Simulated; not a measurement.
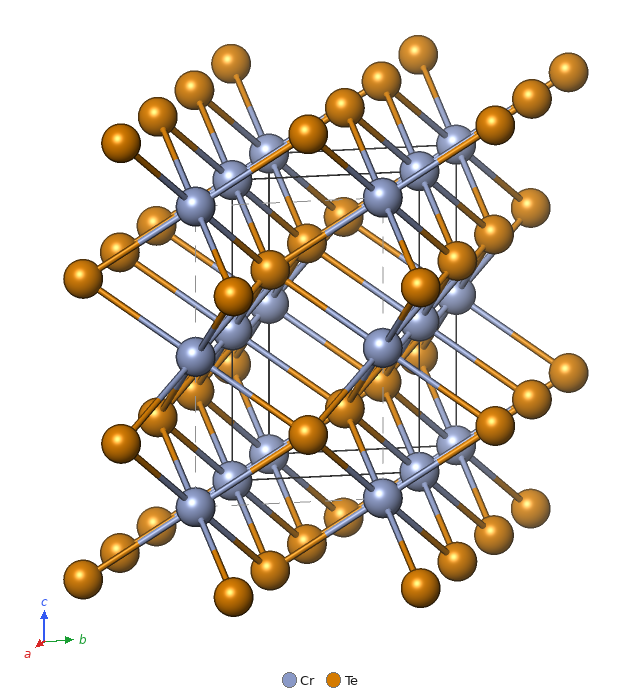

Ball-and-stick drawing of the structure, looking slightly off an axis. The structure is repeated 2×1×1 times; solid lines mark one conventional unit cell. Some neighbours outside the box are added. Cell: a = 3.790 Å, b = 3.790 Å, c = 5.800 Å, α = 90.00°, β = 90.00°, γ = 120.00°.

The solid is CrTe. The lattice is primitive hexagonal and the space group P6_3/mmc (No. 194). Its structure type: nickel arsenide (NiAs) type. The cell comprises 2 formula units: 2 Cr, 2 Te. Cr bonds to six Te in an octahedral arrangement at about 2.6 Å. Each Te is bonded to six Cr in a distorted trigonal prismatic arrangement at about 2.6 Å. Not all metal-metal contacts are counted. The bonds build a three-dimensional framework.

Its origin is a structure as deposited in the Crystallography Open Database. Earlier steps of the study may have refined or changed the cell and positions. A calculation with the program used it as input.

At this level of theory the cell isn't at rest (compressed, at 6 GPa), so its distances can differ from those at equilibrium, the more so the softer the solid.

Run time: the run behind this (4 atoms in its input) needed 1.3 s of wall time on 2 threads (processor not recorded). The program was a development build.
